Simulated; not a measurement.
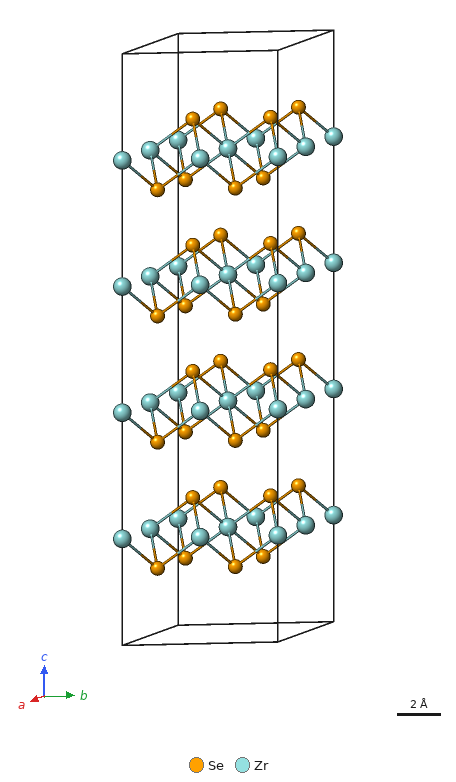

Fig. 1: The structure as given in the input (ball-and-stick view of the 2 × 2 repeat of the cell, with the vacuum cut short, seen slightly off an axis). An atom can appear more than once, as a periodic image.

Geometry relaxation, with input and output: ZrSe$_{2}$ (part 1 of 2)

ZrSe$_{2}$ (slab, 12 atoms in the cell), computed with DFT PBE+D3(BJ), scalar-relativistic, plane waves, PAW, no spin polarisation.

The structure derives from an entry of the Crystallography Open Database.

Log:
```
Engine: dft, aarch64-unknown-linux-gnu
Pseudopotentials: kind: paw
Pseudopotential: Se, paw, valence charge 16, recommended cutoff 420 eV (normal), Se.paw
Pseudopotential: Zr, paw, valence charge 12, recommended cutoff 420 eV (normal), Zr.paw
Functional definition: PBE
  parameter kappa = 0.804
  parameter beta = 0.06672455060314922
  exchange = pbe_x(kappa = kappa, mu = beta*pi^2/3)
  correlation = pbe_c(beta = beta)
Crystal: 12 atoms, lattice volume = 829.410 Å³
Basis set: ecut = 420 eV, 16273 PW (Γ), exchange–correlation on 50×50×960 points (8 copies of the dense FFT grid, shifted against one another)
Bands: 106, of which v1, the nominal top of the filled ones, is band 88 counted from 1 (87 counted from 0)
Symmetry: 12 space group operations
Space group: P-3m1 (ITA 164), of the structure as read, at distance tolerance 9.4e-5 Å
k-points: 19 of 144
Non-local potential: Se, projectors of the file, l = 0: 2, l = 1: 2, l = 2: 3, l = 3: 1
Non-local potential: Zr, projectors of the file, l = 0: 3, l = 1: 2, l = 2: 2, l = 3: 2
PAW form: soft (Blöchl's): semilocal exchange-correlation on the pseudo side does not see the compensation charge
PAW one-centre angular grid: Se, 590 points (default); XC on 64 Gauss nodes
PAW one-centre angular grid: Zr, 590 points (default); XC on 64 Gauss nodes
Initial density: superposition of atomic densities (neutral atoms: chi_scale 0, normalization atom), corrected by the library's trained network
Initial wavefunctions: pseudopotential atomic-orbital guess
Functional: x = pbe(κ = 0.804, μ = 0.2195149727645171), c = pbe(β = 0.06672455060314922)
SCF iter   1: F=—  HF=-60508.533039 eV  |F-HF|=—  |Δ(HF+E_count)|=         —  Δρ=8.64e-4  dr2=3.01e-2  ethr=1.77e-3  ⟨swp⟩=9.9  Hψ=9024  notcnv=0  defer=46
preconditioner: auto → Resta (q_TF=auto, 2.107 Å⁻¹)  ε∞=2.8  [insulator: Δε(μ)=0.191 eV  Ē_g=7.753 eV  σ=0.010 eV  W_gap=1.00  n_scr=148 (ndim 8)  ℏωp=10.3 eV  f_vac=0.642  D(μ)=0.00/eV (n_scr^D=0)  ε∞_Penn≈2.8  vacuum switching on, ρ_ref=4.4e-3 e/Å³]
SCF iter   2: F=—  HF=-60508.506860 eV  |F-HF|=—  |Δ(HF+E_count)|=   2.62e-2  Δρ=6.88e-4  dr2=3.78e-2  ethr=1.71e-5  ⟨swp⟩=4.0  Hψ=5386  notcnv=0  defer=233
SCF iter   3: F=—  HF=-60508.503970 eV  |F-HF|=—  |Δ(HF+E_count)|=   2.89e-3  Δρ=2.91e-4  dr2=1.35e-3  ethr=1.71e-5  ⟨swp⟩=2.2  Hψ=2273  notcnv=0  defer=233
SCF iter   4: F=—  HF=-60508.504647 eV  |F-HF|=—  |Δ(HF+E_count)|=   6.77e-4  Δρ=1.45e-4  dr2=9.96e-4  ethr=7.68e-7  ⟨swp⟩=3.1  Hψ=3070  notcnv=0  defer=233
SCF iter   5: F=—  HF=-60508.504718 eV  |F-HF|=—  |Δ(HF+E_count)|=   7.09e-5  Δρ=6.11e-5  dr2=1.21e-4  ethr=5.66e-7  ⟨swp⟩=2.8  Hψ=2513  notcnv=0  defer=233
SCF iter   6: F=—  HF=-60508.504732 eV  |F-HF|=—  |Δ(HF+E_count)|=   1.36e-5  Δρ=2.53e-5  dr2=6.12e-6  ethr=6.89e-8  ⟨swp⟩=3.0  Hψ=2650  notcnv=0  defer=233
SCF iter   7: F=—  HF=-60508.504852 eV  |F-HF|=—  |Δ(HF+E_count)|=   1.21e-4  Δρ=8.57e-6  dr2=1.15e-6  ethr=3.48e-9  ⟨swp⟩=3.1  Hψ=3412  notcnv=0  defer=233
SCF iter   8: F=—  HF=-60508.504853 eV  |F-HF|=—  |Δ(HF+E_count)|=   1.40e-7  Δρ=3.95e-6  dr2=3.79e-7  ethr=6.53e-10  ⟨swp⟩=2.9  Hψ=3030  notcnv=0  defer=233
SCF iter   9: F=-60508.504853 eV  HF=-60508.504853 eV  |F-HF|=1.06e-7  |Δ(HF+E_count)|=   8.95e-8  Δρ=1.12e-6  dr2=1.17e-8  ethr=5.68e-11  ⟨swp⟩=14.5  Hψ=11661  notcnv=0
SCF 1 converged in 9 iterations: F = -60508.504853 eV  dr2 = 1.17e-8
  greatest PAW one-centre occupation: 1.000 electrons in one spin orbital (limit 2), on the Se atom at site 8 (counted from 0), in its partial waves of l = 2
relax step   1: F+E_penalty+E_count = -60508.50485271 eV  Δ(F+E_penalty+E_count) = +0.000e0 eV  max|allowed force component| = 3.801e-2 eV/Å  Δτ_max = 0.0000 Å  P = +0.519 N/m  Ω = 829.410 Å³  fix = [c, alpha, beta]  reactions: c +0.000 N/m  (9 SCF iters, dr2 threshold 1.00e-7 eV, accepted)
Crystal: 12 atoms, lattice volume = 833.768 Å³
Basis set: ecut = 420 eV, 16393 PW (Γ), exchange–correlation on 50×50×960 points (8 copies of the dense FFT grid, shifted against one another)
Initial density: handed on by an earlier stage of this run
Initial wavefunctions: those handed on with the density
iter 1 solved again at ethr=7.21e-6 eV; its pass at ethr=3.10e-3 eV (dr2=1.27e-2 eV) is discarded
SCF iter   1: F=—  HF=-60508.504185 eV  |F-HF|=—  |Δ(HF+E_count)|=         —  Δρ=1.02e-3  dr2=1.24e-2  ethr=7.21e-6  ⟨swp⟩=7.1  Hψ=8040  notcnv=0  defer=10
preconditioner: auto → Resta (q_TF=auto, 2.105 Å⁻¹)  ε∞=2.8  [insulator: Δε(μ)=0.217 eV  Ē_g=7.723 eV  σ=0.010 eV  W_gap=1.00  n_scr=158 (ndim 8)  ℏωp=10.3 eV  f_vac=0.641  D(μ)=0.00/eV (n_scr^D=0)  ε∞_Penn≈2.8  vacuum switching on, ρ_ref=4.3e-3 e/Å³]
SCF iter   2: F=—  HF=-60508.503714 eV  |F-HF|=—  |Δ(HF+E_count)|=   4.72e-4  Δρ=5.36e-4  dr2=7.73e-3  ethr=7.07e-6  ⟨swp⟩=6.3  Hψ=3652  notcnv=0  defer=18
SCF iter   3: F=—  HF=-60508.503133 eV  |F-HF|=—  |Δ(HF+E_count)|=   5.81e-4  Δρ=4.00e-4  dr2=2.14e-3  ethr=4.39e-6  ⟨swp⟩=7.0  Hψ=3675  notcnv=0  defer=5
SCF iter   4: F=—  HF=-60508.503124 eV  |F-HF|=—  |Δ(HF+E_count)|=   9.32e-6  Δρ=2.03e-4  dr2=8.09e-4  ethr=1.21e-6  ⟨swp⟩=5.2  Hψ=3554  notcnv=0  defer=20
SCF iter   5: F=—  HF=-60508.503054 eV  |F-HF|=—  |Δ(HF+E_count)|=   6.94e-5  Δρ=5.46e-5  dr2=2.98e-5  ethr=4.60e-7  ⟨swp⟩=5.1  Hψ=3583  notcnv=0  defer=12
SCF iter   6: F=—  HF=-60508.503164 eV  |F-HF|=—  |Δ(HF+E_count)|=   1.09e-4  Δρ=2.53e-5  dr2=5.45e-6  ethr=1.70e-8  ⟨swp⟩=3.3  Hψ=3616  notcnv=0
SCF iter   7: F=—  HF=-60508.503166 eV  |F-HF|=—  |Δ(HF+E_count)|=   1.86e-6  Δρ=9.30e-6  dr2=5.59e-7  ethr=3.10e-9  ⟨swp⟩=3.1  Hψ=3023  notcnv=0
SCF iter   8: F=-60508.503166 eV  HF=-60508.503166 eV  |F-HF|=6.33e-8  |Δ(HF+E_count)|=   4.58e-7  Δρ=1.95e-6  dr2=4.37e-8  ethr=5.13e-11  ⟨swp⟩=11.3  Hψ=11808  notcnv=0
SCF 2 converged in 8 iterations: F = -60508.503166 eV  dr2 = 4.37e-8
  greatest PAW one-centre occupation: 1.000 electrons in one spin orbital (limit 2), on the Se atom at site 6 (counted from 0), in its partial waves of l = 2
relax step   2: F+E_penalty+E_count = -60508.50316610 eV  Δ(F+E_penalty+E_count) = +1.687e-3 eV  max|allowed force component| = 5.042e-2 eV/Å  Δτ_max = 0.0292 Å  P = -0.439 N/m  Ω = 833.768 Å³  energy of the carried Pulay correction = -1.630e-4 eV  fix = [c, alpha, beta]  (8 SCF iters, dr2 threshold 9.03e-8 eV, rejected (line search))
Crystal: 12 atoms, lattice volume = 831.700 Å³
Basis set: ecut = 420 eV, 16381 PW (Γ), exchange–correlation on 50×50×960 points (8 copies of the dense FFT grid, shifted against one another)
iter 1 solved again at ethr=3.67e-6 eV; its pass at ethr=3.10e-3 eV (dr2=6.46e-3 eV) is discarded
SCF iter   1: F=—  HF=-60508.505769 eV  |F-HF|=—  |Δ(HF+E_count)|=         —  Δρ=8.38e-4  dr2=6.41e-3  ethr=3.67e-6  ⟨swp⟩=6.5  Hψ=8013  notcnv=0  defer=6
preconditioner: auto → Resta (q_TF=auto, 2.106 Å⁻¹)  ε∞=2.8  [insulator: Δε(μ)=0.192 eV  Ē_g=7.726 eV  σ=0.010 eV  W_gap=1.00  n_scr=146 (ndim 8)  ℏωp=10.3 eV  f_vac=0.642  D(μ)=0.00/eV (n_scr^D=0)  ε∞_Penn≈2.8  vacuum switching on, ρ_ref=4.3e-3 e/Å³]
SCF iter   2: F=—  HF=-60508.505543 eV  |F-HF|=—  |Δ(HF+E_count)|=   2.25e-4  Δρ=4.31e-4  dr2=3.65e-3  ethr=3.64e-6  ⟨swp⟩=3.3  Hψ=3457  notcnv=0
SCF iter   3: F=—  HF=-60508.505365 eV  |F-HF|=—  |Δ(HF+E_count)|=   1.78e-4  Δρ=3.19e-4  dr2=1.66e-3  ethr=2.07e-6  ⟨swp⟩=3.1  Hψ=3479  notcnv=0
SCF iter   4: F=—  HF=-60508.505288 eV  |F-HF|=—  |Δ(HF+E_count)|=   7.75e-5  Δρ=7.49e-5  dr2=8.76e-5  ethr=9.44e-7  ⟨swp⟩=2.9  Hψ=3023  notcnv=0
SCF iter   5: F=—  HF=-60508.505237 eV  |F-HF|=—  |Δ(HF+E_count)|=   5.06e-5  Δρ=3.04e-5  dr2=1.42e-5  ethr=4.98e-8  ⟨swp⟩=3.2  Hψ=3539  notcnv=0
SCF iter   6: F=—  HF=-60508.505395 eV  |F-HF|=—  |Δ(HF+E_count)|=   1.57e-4  Δρ=1.67e-5  dr2=6.12e-6  ethr=8.08e-9  ⟨swp⟩=3.0  Hψ=2807  notcnv=0
SCF iter   7: F=—  HF=-60508.505395 eV  |F-HF|=—  |Δ(HF+E_count)|=   1.10e-7  Δρ=6.45e-6  dr2=2.20e-7  ethr=3.48e-9  ⟨swp⟩=2.5  Hψ=2523  notcnv=0
SCF iter   8: F=—  HF=-60508.505395 eV  |F-HF|=—  |Δ(HF+E_count)|=   2.24e-7  Δρ=1.50e-6  dr2=2.56e-8  ethr=1.25e-10  ⟨swp⟩=3.0  Hψ=4134  notcnv=0
SCF iter   9: F=—  HF=-60508.505395 eV  |F-HF|=—  |Δ(HF+E_count)|=   2.41e-8  Δρ=6.31e-7  dr2=5.59e-9  ethr=1.45e-11  ⟨swp⟩=3.0  Hψ=3919  notcnv=0
SCF iter  10: F=—  HF=-60508.505395 eV  |F-HF|=—  |Δ(HF+E_count)|=   8.79e-9  Δρ=2.58e-7  dr2=1.24e-9  ethr=3.18e-12  ⟨swp⟩=3.0  Hψ=3265  notcnv=0
SCF iter  11: F=—  HF=-60508.505395 eV  |F-HF|=—  |Δ(HF+E_count)|=   2.88e-9  Δρ=9.89e-8  dr2=1.01e-10  ethr=1.00e-12  ⟨swp⟩=2.7  Hψ=2915  notcnv=0
SCF iter  12: F=—  HF=-60508.505395 eV  |F-HF|=—  |Δ(HF+E_count)|=   1.97e-9  Δρ=3.28e-8  dr2=2.72e-11  ethr=1.00e-12  ⟨swp⟩=2.0  Hψ=2303  notcnv=0
SCF iter  13: F=—  HF=-60508.505395 eV  |F-HF|=—  |Δ(HF+E_count)|=   1.96e-9  Δρ=1.75e-8  dr2=1.44e-11  ethr=1.00e-12  ⟨swp⟩=1.8  Hψ=2332  notcnv=0
SCF iter  14: F=-60508.505395 eV  HF=-60508.505395 eV  |F-HF|=6.84e-10  |Δ(HF+E_count)|=  5.38e-10  Δρ=5.66e-9  dr2=4.80e-13  ethr=1.00e-12  ⟨swp⟩=10.1  Hψ=11227  notcnv=0
SCF 3 converged in 14 iterations: F = -60508.505395 eV  dr2 = 4.80e-13
relax step   3: F+E_penalty+E_count = -60508.50539502 eV  Δ(F+E_penalty+E_count) = -5.423e-4 eV  max|allowed force component| = 1.278e-2 eV/Å  Δτ_max = 0.0110 Å  P = -0.003 N/m  Ω = 831.700 Å³  energy of the carried Pulay correction = -8.576e-5 eV  fix = [c, alpha, beta]  reactions: c -0.000 N/m  (14 SCF iters, accepted)
Crystal: 12 atoms, lattice volume = 831.654 Å³
iter 1 solved again at ethr=4.65e-8 eV; its pass at ethr=3.10e-3 eV (dr2=8.19e-5 eV) is discarded
SCF iter   1: F=—  HF=-60508.505294 eV  |F-HF|=—  |Δ(HF+E_count)|=         —  Δρ=8.19e-5  dr2=7.85e-5  ethr=4.65e-8  ⟨swp⟩=3.2  Hψ=6874  notcnv=0
preconditioner: auto → Resta (q_TF=auto, 2.106 Å⁻¹)  ε∞=2.8  [insulator: Δε(μ)=0.194 eV  Ē_g=7.728 eV  σ=0.010 eV  W_gap=1.00  n_scr=146 (ndim 8)  ℏωp=10.3 eV  f_vac=0.642  D(μ)=0.00/eV (n_scr^D=0)  ε∞_Penn≈2.8  vacuum switching on, ρ_ref=4.3e-3 e/Å³]
SCF iter   2: F=—  HF=-60508.505248 eV  |F-HF|=—  |Δ(HF+E_count)|=   4.67e-5  Δρ=4.98e-5  dr2=5.78e-5  ethr=4.46e-8  ⟨swp⟩=3.0  Hψ=2916  notcnv=0
SCF iter   3: F=—  HF=-60508.505248 eV  |F-HF|=—  |Δ(HF+E_count)|=   7.09e-7  Δρ=3.14e-5  dr2=2.56e-5  ethr=3.28e-8  ⟨swp⟩=2.9  Hψ=2981  notcnv=0
SCF iter   4: F=—  HF=-60508.505246 eV  |F-HF|=—  |Δ(HF+E_count)|=   2.75e-6  Δρ=1.61e-5  dr2=3.27e-6  ethr=1.45e-8  ⟨swp⟩=2.4  Hψ=2635  notcnv=0
SCF iter   5: F=—  HF=-60508.505404 eV  |F-HF|=—  |Δ(HF+E_count)|=   1.58e-4  Δρ=4.98e-6  dr2=2.06e-7  ethr=1.86e-9  ⟨swp⟩=3.0  Hψ=3131  notcnv=0
SCF iter   6: F=—  HF=-60508.505404 eV  |F-HF|=—  |Δ(HF+E_count)|=   5.71e-8  Δρ=1.38e-6  dr2=3.24e-8  ethr=1.17e-10  ⟨swp⟩=3.0  Hψ=3361  notcnv=0
SCF iter   7: F=—  HF=-60508.505404 eV  |F-HF|=—  |Δ(HF+E_count)|=   9.15e-9  Δρ=6.76e-7  dr2=1.15e-8  ethr=5.80e-12  ⟨swp⟩=12.3  Hψ=10022  notcnv=0
SCF iter   8: F=-60508.505404 eV  HF=-60508.505404 eV  |F-HF|=9.09e-10  |Δ(HF+E_count)|=   3.44e-9  Δρ=2.12e-7  dr2=4.04e-10  ethr=5.80e-12  ⟨swp⟩=4.1  Hψ=5805  notcnv=0
SCF 4 converged in 8 iterations: F = -60508.505404 eV  dr2 = 4.04e-10
relax step   4: F+E_penalty+E_count = -60508.50540387 eV  Δ(F+E_penalty+E_count) = -8.851e-6 eV  max|allowed force component| = 1.750e-2 eV/Å  Δτ_max = 0.0030 Å  P = -0.063 N/m  Ω = 831.654 Å³  energy of the carried Pulay correction = -8.405e-5 eV  fix = [c, alpha, beta]  reactions: c -0.000 N/m  (8 SCF iters, dr2 threshold 1.02e-8 eV, accepted)
Crystal: 12 atoms, lattice volume = 831.551 Å³
Basis set: ecut = 420 eV, 16357 PW (Γ), exchange–correlation on 50×50×960 points (8 copies of the dense FFT grid, shifted against one another)
iter 1 solved again at ethr=2.36e-8 eV; its pass at ethr=3.10e-3 eV (dr2=4.16e-5 eV) is discarded
SCF iter   1: F=—  HF=-60508.505327 eV  |F-HF|=—  |Δ(HF+E_count)|=         —  Δρ=3.25e-5  dr2=4.06e-5  ethr=2.36e-8  ⟨swp⟩=2.9  Hψ=6417  notcnv=0
preconditioner: auto → Resta (q_TF=auto, 2.106 Å⁻¹)  ε∞=2.8  [insulator: Δε(μ)=0.193 eV  Ē_g=7.728 eV  σ=0.010 eV  W_gap=1.00  n_scr=146 (ndim 8)  ℏωp=10.3 eV  f_vac=0.642  D(μ)=0.00/eV (n_scr^D=0)  ε∞_Penn≈2.8  vacuum switching on, ρ_ref=4.3e-3 e/Å³]
SCF iter   2: F=—  HF=-60508.505290 eV  |F-HF|=—  |Δ(HF+E_count)|=   3.68e-5  Δρ=2.70e-5  dr2=3.94e-5  ethr=2.31e-8  ⟨swp⟩=3.1  Hψ=3025  notcnv=0
SCF iter   3: F=—  HF=-60508.505286 eV  |F-HF|=—  |Δ(HF+E_count)|=   4.42e-6  Δρ=1.29e-5  dr2=2.38e-6  ethr=2.24e-8  ⟨swp⟩=2.7  Hψ=2791  notcnv=0
SCF iter   4: F=—  HF=-60508.505442 eV  |F-HF|=—  |Δ(HF+E_count)|=   1.56e-4  Δρ=6.76e-6  dr2=7.61e-7  ethr=1.35e-9  ⟨swp⟩=3.5  Hψ=3287  notcnv=0
SCF iter   5: F=—  HF=-60508.505442 eV  |F-HF|=—  |Δ(HF+E_count)|=   1.82e-8  Δρ=2.13e-6  dr2=9.04e-8  ethr=4.32e-10  ⟨swp⟩=3.0  Hψ=2916  notcnv=0
SCF iter   6: F=-60508.505442 eV  HF=-60508.505442 eV  |F-HF|=1.63e-9  |Δ(HF+E_count)|=   2.60e-9  Δρ=8.64e-7  dr2=8.65e-9  ethr=1.09e-11  ⟨swp⟩=11.8  Hψ=11731  notcnv=0
SCF 5 converged in 6 iterations: F = -60508.505442 eV  dr2 = 8.65e-9
relax step   5: F+E_penalty+E_count = -60508.50544175 eV  Δ(F+E_penalty+E_count) = -3.788e-5 eV  max|allowed force component| = 5.746e-4 eV/Å  Δτ_max = 0.0009 Å  P = +0.003 N/m  Ω = 831.551 Å³  energy of the carried Pulay correction = -8.019e-5 eV  fix = [c, alpha, beta]  reactions: c +0.000 N/m  (6 SCF iters, dr2 threshold 1.91e-8 eV, accepted)
Basis set: ecut = 420 eV, 16357 PW (Γ), exchange–correlation on 54×54×960 points (8 copies of the dense FFT grid, shifted against one another)
Initial wavefunctions: pseudopotential atomic-orbital guess (no wavefunctions were taken with the density)
iter 1 solved again at ethr=9.75e-7 eV; its pass at ethr=3.10e-3 eV (dr2=1.72e-3 eV) is discarded
SCF iter   1: F=—  HF=-60508.501211 eV  |F-HF|=—  |Δ(HF+E_count)|=         —  Δρ=1.01e-4  dr2=1.78e-6  ethr=9.75e-7  ⟨swp⟩=6.1  Hψ=16408  notcnv=0
eigensolver tolerance schedule: the retry pair's looser diagonalisation over-reported the residual by 961.39 of it (diagonalisation noise at 0.43 of the residual, at the tolerance the schedule requests for it); recorded, not acted on — ethr = c·dr2/N_el stays at c = 1.0e-1
preconditioner: auto → Resta (q_TF=auto, 2.106 Å⁻¹)  ε∞=2.8  [insulator: Δε(μ)=0.193 eV  Ē_g=7.729 eV  σ=0.010 eV  W_gap=1.00  n_scr=146 (ndim 8)  ℏωp=10.3 eV  f_vac=0.642  D(μ)=0.00/eV (n_scr^D=0)  ε∞_Penn≈2.8  vacuum switching on, ρ_ref=4.3e-3 e/Å³]
SCF iter   2: F=—  HF=-60508.504084 eV  |F-HF|=—  |Δ(HF+E_count)|=   2.87e-3  Δρ=5.09e-5  dr2=4.56e-7  ethr=1.01e-9  ⟨swp⟩=4.3  Hψ=5810  notcnv=0
SCF iter   3: F=—  HF=-60508.505522 eV  |F-HF|=—  |Δ(HF+E_count)|=   1.44e-3  Δρ=2.38e-6  dr2=1.82e-7  ethr=2.59e-10  ⟨swp⟩=3.6  Hψ=3337  notcnv=0
SCF iter   4: F=—  HF=-60508.505530 eV  |F-HF|=—  |Δ(HF+E_count)|=   7.89e-6  Δρ=7.55e-7  dr2=3.71e-8  ethr=1.03e-10  ⟨swp⟩=2.9  Hψ=2757  notcnv=0
SCF iter   5: F=—  HF=-60508.505530 eV  |F-HF|=—  |Δ(HF+E_count)|=   6.20e-7  Δρ=3.74e-7  dr2=2.20e-9  ethr=2.11e-11  ⟨swp⟩=2.7  Hψ=2856  notcnv=0
SCF iter   6: F=—  HF=-60508.505530 eV  |F-HF|=—  |Δ(HF+E_count)|=   8.95e-8  Δρ=1.96e-7  dr2=1.86e-9  ethr=1.25e-12  ⟨swp⟩=3.0  Hψ=4239  notcnv=0
SCF iter   7: F=—  HF=-60508.505530 eV  |F-HF|=—  |Δ(HF+E_count)|=  1.96e-10  Δρ=1.01e-7  dr2=2.63e-10  ethr=1.06e-12  ⟨swp⟩=2.9  Hψ=2750  notcnv=0
SCF iter   8: F=—  HF=-60508.505530 eV  |F-HF|=—  |Δ(HF+E_count)|=   2.05e-9  Δρ=7.42e-8  dr2=1.68e-10  ethr=1.00e-12  ⟨swp⟩=2.1  Hψ=2548  notcnv=0
SCF iter   9: F=—  HF=-60508.505530 eV  |F-HF|=—  |Δ(HF+E_count)|=   1.79e-9  Δρ=1.79e-8  dr2=4.68e-12  ethr=1.00e-12  ⟨swp⟩=2.0  Hψ=2639  notcnv=0
SCF iter  10: F=-60508.505530 eV  HF=-60508.505530 eV  |F-HF|=1.86e-9  |Δ(HF+E_count)|=  9.02e-10  Δρ=8.23e-9  dr2=1.55e-12  ethr=1.00e-12  ⟨swp⟩=9.7  Hψ=10976  notcnv=0
SCF 6 converged in 10 iterations: F = -60508.505530 eV  dr2 = 1.55e-12
relax step   6: F+E_penalty+E_count = -60508.50553022 eV  Δ(F+E_penalty+E_count) = -8.847e-5 eV  max|allowed force component| = 5.523e-4 eV/Å  Δτ_max = 0.0000 Å  P = +0.003 N/m  Ω = 831.551 Å³  fix = [c, alpha, beta]  reactions: c +0.000 N/m  stress off target by 3.28e-3 N/m on what of the cell is left free  SCF on the basis re-selected at this cell (its energy is not comparable with the rows above)  (10 SCF iters)
```

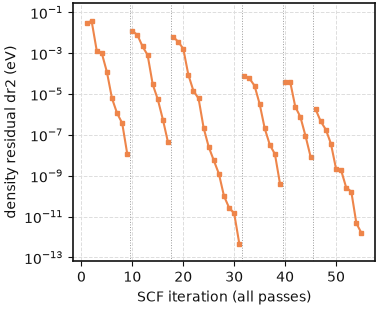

Fig. 2: Convergence of the self-consistent field: density residual dr2 against the SCF iteration. The dotted lines part the SCF passes of the relaxation: geometry steps, rejected trials and re-solves on a re-selected basis. The 6 passes take 6 to 14 iterations each, 55 in all.

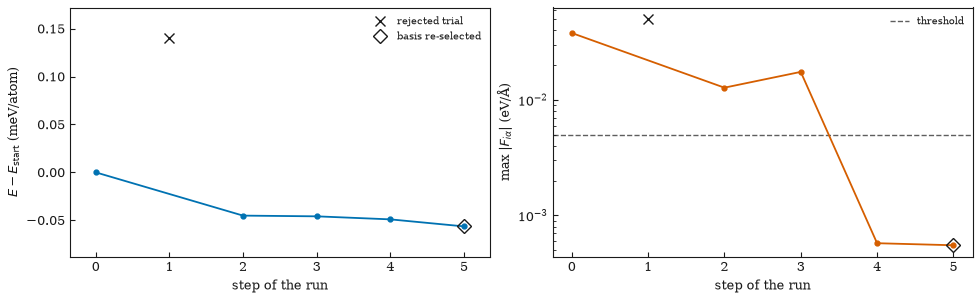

Fig. 3: Progress of the relaxation, step by step (the first geometry is step 0 here and step 1 in the log). After 4 geometry steps the energy has fallen by next to nothing (0.0 meV per atom). The largest force component goes from 0.038 to 0.00055 eV/Å. The line search rejected the trial step at point 1 (counted from 0) and went back. The largest moves relative to the cell, 0.012 Å, are those of Se1, Se3, Se10 and Se12. By element the largest moves are Se 0.012 Å, Zr 0.010 Å. A last SCF at the same geometry on a re-selected plane-wave basis shifts the energy by next to nothing (0.0 meV per atom). (Atoms are counted from 1 in the order of the input.)

```
basis re-selected at this cell: Δ(F+E_penalty+E_count) = -8.847e-5 eV, ΔP = +0.000 N/m vs the last step (what re-selecting the basis moved, of the pressure what is left beyond the Pulay correction that the steps carried, after the strain that the cell walked since its last selection, with what the two solves' SCF thresholds leave and, on support functions, any second-order correction that the steps lacked; it is no measure of the basis error at this ecutwfc). The dense FFT grid was sized anew with the basis: this SCF ran on 27×27×480 points, the steps before it on 25×25×480, so part of this shift can come from that change (see relax.cell in the input reference). This SCF's stress stands 3.28e-3 N/m from its target on what of the cell is left free (relax.cell.stress_2d_tol is 2.00e-2 N/m) and its largest allowed force component is 5.52e-4 eV/Å (relax.f_tol is 5.00e-3 eV/Å): within both
SCF converged after 10 iterations
Free energy (F): -60508.505530 eV
Harris-Foulkes:  -60508.505530 eV  (|F-HF|=1.86e-9)
Internal energy: -60508.505530 eV  (E = F + TS)
E sigma→0 (E₀):  -60508.505530 eV
Fermi energy:    -5.380602 eV
--- Per-component energies (eV) ---
  E_band       = -6099.701125
  E_kinetic    = 2283.917369
  E_local      = -2145700.191818  (includes V_loc(G=0)·N_el)
  E_nonlocal   = -4455.943313
  E_hartree    = 1070945.173261
  E_xc         = -1486.038871
  E_vxc        = -1556.369095  (∫ρ·V_xc dr)
  E_paw        = -27101.235039  (= ΣΔE_a)
  E_vpaw       = 1438.543051  (= ΣTr[D̂ρ^β])
  E_aug_tail   = -0.004642  (compensation charges beyond the density's cutoff)
  E_ewald      = 1045010.258142
  E_disp       = -4.440618  (pairwise vdW)
  E_smearing   = -0.000000  (= −TS)
  E_closure    = 0.000000  (closes the sum)
  Σ components = -60508.505530   (vs F -60508.505530, Δ=0.00e0)
```

Cost: a run of the PBE+D3(BJ) cell relaxation behind this (12 atoms in its input) took 2.6 min of wall time on 8 threads of Arm Neoverse V1, with a peak memory of 4.3 GiB. Launch command: `dft run input.yaml --threads 8 --pin off --max-ram 22528MiB --backend cpu --events-out ev --progress --plain --runs-dir out`. The host was shared, so the time is rough. The program was a development build.
